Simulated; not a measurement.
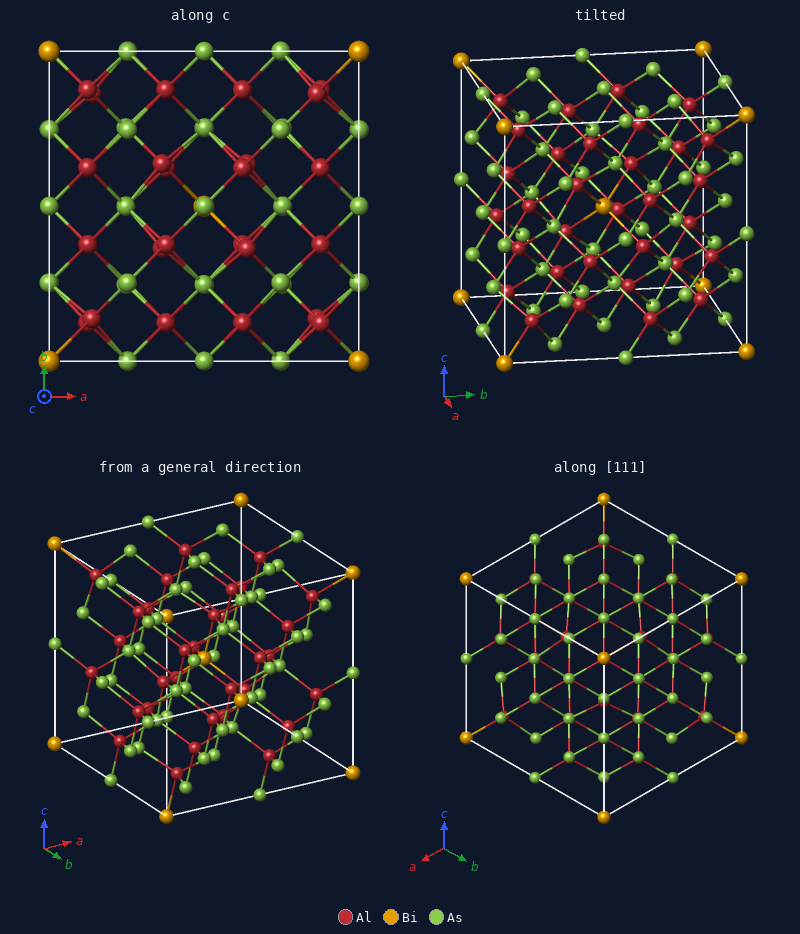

An orthographic ball-and-stick view of the structure, along the c axis, slightly off an axis, from a general direction and along [111]. Thin lines show the drawn cell (a repeat of the simulation cell), with boundary atoms drawn in all their periodic places.

A stick is drawn for Al–As up to 3.09 Å, Al–Bi up to 3.41 Å (cut-off distances).

The composition is Al₁₆BiAs₁₅.

> What are the neighbours of Bi?

Four Al in a tetrahedral arrangement.

> What lies around As?

Four Al in a tetrahedral arrangement.

> What extended units do the bonds make?

The bonds build a three-dimensional framework.

Provenance: a structure listed in the Materials Project, repeated into a supercell with a point defect put in. The atoms were relaxed in a fixed cell with the program, DFT PBE, scalar-relativistic, plane waves, PAW.

Timing: the PBE relaxation behind this (32 atoms in its input) needed 7.3 min of wall time on 4 threads of Arm Neoverse V1, with a peak memory of 2.9 GiB. The host was shared, and the program was a development build.
